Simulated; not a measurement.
# Calculations on MnAs

### Relaxation

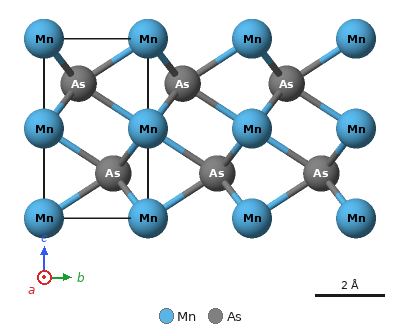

This is the input geometry for a relaxation of crystalline MnAs (set up in P6_3/mmc). Style: ball-and-stick. Shown: the cell of the calculation, repeated 1 × 3 × 1 with one cell outlined, along the a axis.

Case: volume × 0.94, shape and atoms relaxed.

The calculation used DFT PBEsol, scalar-relativistic, plane waves, PAW.

The input:
```yaml
crystal:
  lattice:
    - [3.4993196033, 0.0, 0.0]
    - [-1.7496598017, 3.0304996724, 0.0]
    - [0.0, 0.0, 5.2334608624]
  atoms:
    - { symbol: Mn, position: [0.0, 0.0, 0.0], spin: 2.66 }
    - { symbol: Mn, position: [0.0, 0.0, 0.5], spin: 2.66 }
    - { symbol: As, position: [0.3333333333, 0.6666666667, 0.25] }
    - { symbol: As, position: [0.6666666667, 0.3333333333, 0.75] }
basis:
  ecutwfc: 420
kpoints:
  mp_grid: { grid: [12, 12, 8] }
hamiltonian:
  xc: pbesol
scf:
  occupations: { method: gaussian, width: 0.1 }
output:
  forces: true
  stress: true
  eigenvalues: true
  populations: true
magnetization:
  spin_polarized: true
relax:
  adjacent_minimum: "off"
  f_tol: 0.01
  max_steps: 30
  cell: { stress_tol: 0.1, fix: [volume] }
```

Run as
```bash
dft run input.yaml --threads 1 --pin off --max-ram 2560MiB --backend cpu --events-out ev --progress --plain --runs-dir out
```

**Where does the relaxation end?**

No atom moves by more than 0.005 Å relative to the cell. The drawn cell changes at constant volume: a = b 3.499 → 3.492 Å (−0.2 %), c 5.233 → 5.257 Å (+0.4 %). Among the contacts that change: Mn1–Mn2 2.617 → 2.628 Å. The space group stays P6_3/mmc (No. 194). After 2 accepted moves (3 points after the start) the energy has fallen by 0.6 meV per cell of the calculation. All forces vanish by symmetry, so only the cell relaxes. Pressure: 6.96 GPa at the start and 6.89 GPa at the end. At 1 point the geometry stayed and the basis and grid were re-selected for the new cell (energy shift of less than 0.05 meV per cell of the calculation at most each time).

### Relaxation

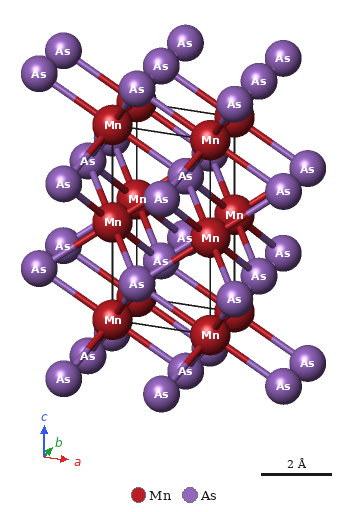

Solid MnAs (set up in P6_3/mmc) (coarse preliminary run), before the relaxation. The picture is a ball-and-stick view of the cell of the calculation, seen slightly off an axis.

The calculation used DFT PBEsol, scalar-relativistic, plane waves, PAW.

The input:
```yaml
crystal:
  lattice:
    - [3.71, 0.0, 0.0]
    - [-1.855, 3.212954248, 0.0]
    - [0.0, 0.0, 5.691]
  atoms:
    - { symbol: Mn, position: [0.0, 0.0, 0.0], spin: 3.43 }
    - { symbol: Mn, position: [0.0, 0.0, 0.5], spin: 3.43 }
    - { symbol: As, position: [0.3333333333, 0.6666666667, 0.25], spin: -0.13 }
    - { symbol: As, position: [0.6666666667, 0.3333333333, 0.75], spin: -0.13 }
basis:
  ecutwfc: 420
kpoints:
  mp_grid: { grid: [6, 6, 4] }
hamiltonian:
  xc: pbesol
scf:
  occupations: { method: gaussian, width: 0.1 }
output:
  forces: true
  stress: true
  eigenvalues: true
  populations: true
magnetization:
  spin_polarized: true
relax:
  adjacent_minimum: "off"
  f_tol: 0.05
  max_steps: 80
  cell: { stress_tol: 0.5 }
```

Run as
```bash
dft run input.yaml --threads 1 --pin off --max-ram 2560MiB --backend cpu --events-out ev --progress --plain --runs-dir out
```

What does the optimiser find from here?

Answer. The energy falls by 69.2 meV per atom in 3 accepted moves (4 points after the start). All forces vanish by symmetry, so only the cell relaxes. Pressure: −8.82 GPa at the start and 0.11 GPa at the end. The SCF was repeated once at an unchanged geometry on a basis and grid sized afresh for the cell, which shifted the energy by 0.4 meV per atom at most. No atom moves by more than 0.005 Å relative to the cell. The drawn cell changes as follows: a = b 3.710 → 3.580 Å (−3.5 %), c 5.691 → 5.347 Å (−6.0 %); the volume changes by −12.5 %. Some distances before and after: Mn1–Mn2 2.846 → 2.674 Å, Mn1–As3 2.571 → 2.462 Å. The space group stays P6_3/mmc (No. 194). Cost: 35 s on 1 thread of Arm Neoverse V2 (shared host), peak memory 0.42 GiB.

After the run, drawn alike:

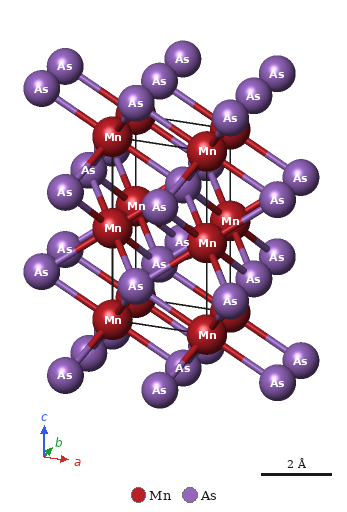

### A change

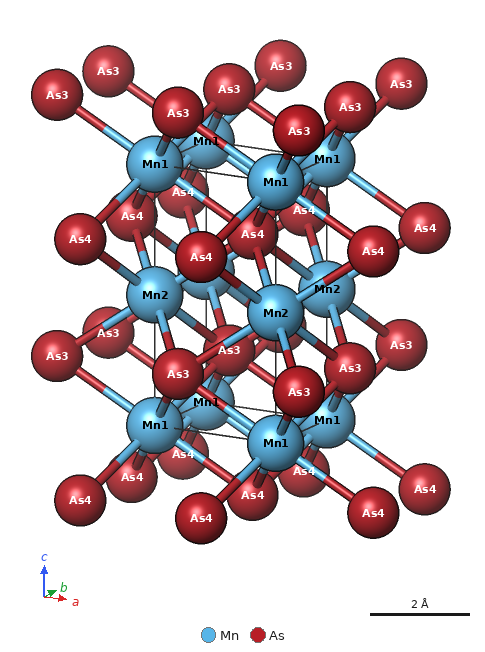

The starting point is solid MnAs (set up in P6_3/mmc). The picture is a ball-and-stick view of the cell of the calculation, seen slightly off an axis.

Level of theory: DFT PBEsol, scalar-relativistic, plane waves, PAW. Settings: plane-wave cutoff 420 eV; k-point mesh 12 × 12 × 8; occupations gaussian; smearing width 0.1 eV; collinear spin.

Now this is done to it. The volume is changed by +6.0 %. The cell's shape and the atoms are relaxed at that volume.

Q: What does the calculation give for the changed structure?

A: Cell: a = b 3.575 → 3.642 Å (+1.9 %), c 5.335 → 5.447 Å (+2.1 %). Volume +6.0 %. No atom moves by more than 0.005 Å relative to the cell. Some distances before and after: As–Mn 2.457 → 2.505 Å. The space group stays P6_3/mmc (No. 194). Energy change: +13.8 meV per atom. Pressure: 0.0 GPa before, −4.9 GPa after. The absolute magnetisation per cell goes from 5.42 to 6.07 μB (net moment 4.90 and 5.45 μB).

Drawn alike, the variant:

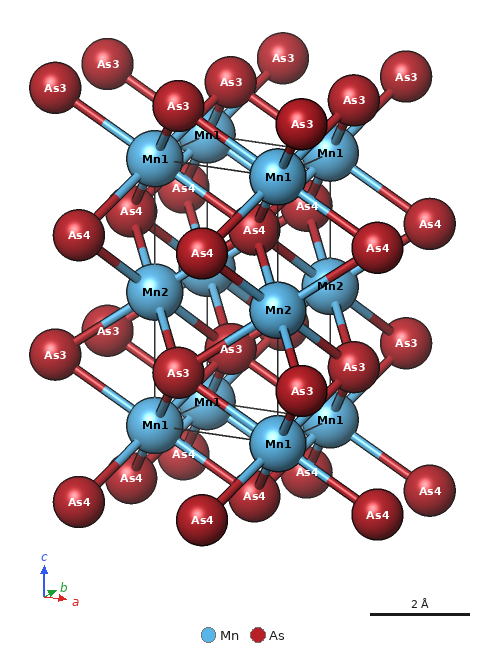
